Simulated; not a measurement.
Consider TaMoW.

Space group Fmm2; the calculation finds a residual pressure of about −11 GPa at this fixed cell. Spin-orbit coupling, left out here, splits and shifts the levels of such heavy elements, by tenths of an eV up to several eV. The cell comes from a database of computed structures, not from a measurement.

```
CELL_PARAMETERS angstrom
3.20390 0.00000 0.00000
0.00000 4.57211 0.00000
0.00000 0.00000 13.49370
ATOMIC_POSITIONS crystal
Ta 0.00000 0.50000 0.83369
Ta 0.50000 0.00000 0.83369
Ta 0.00000 0.00000 0.33369
Ta 0.50000 0.50000 0.33369
Mo 0.00000 0.50000 0.50240
Mo 0.50000 0.00000 0.50240
Mo 0.00000 0.00000 0.00240
Mo 0.50000 0.50000 0.00240
W 0.00000 0.00000 0.66391
W 0.50000 0.50000 0.66391
W 0.00000 0.50000 0.16391
W 0.50000 0.00000 0.16391
```

Method: DFT LDA, scalar-relativistic, plane waves, PAW.

**What makes up the frontier states of this crystal?**

The calculation finds no gap at the Fermi level.
The states at the Fermi level: Ta 5d (30 %), Mo 4d (30 %) and W 5d (25 %) by Löwdin projection on a minimal orbital set; in space Mo about 35 %, Ta about 35 % and W about 30 %.

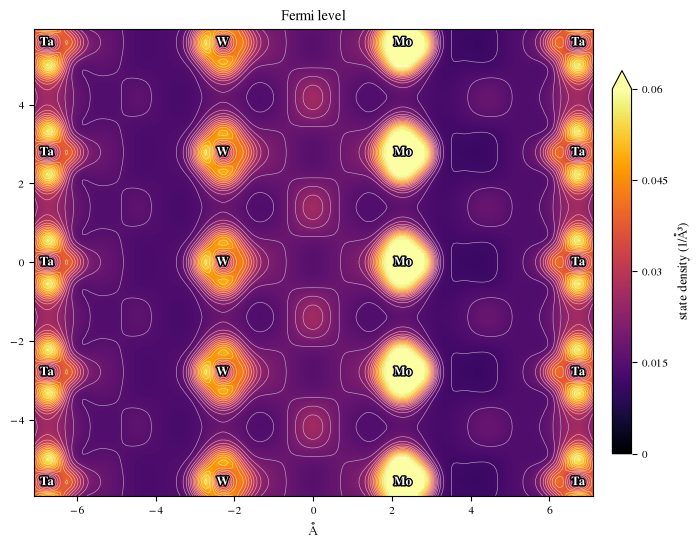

Computed densities of these states (window −0.25 to +0.25 eV about the Fermi level) on the (11̄0) plane of the conventional cell.

In a PAW calculation such maps are meaningful between the atoms, not at the nuclei.

Run times: of two timed runs behind this (inputs of 3 atoms), the shorter needed 81 s of wall time and the longer 2.4 min, on one thread of Arm Neoverse N1. Launch command: `dft run input.yaml --threads 1 --pin off --max-ram 2560MiB --backend cpu --events-out ev --progress --plain --runs-dir out`. The hosts were shared, and the program was a development build.
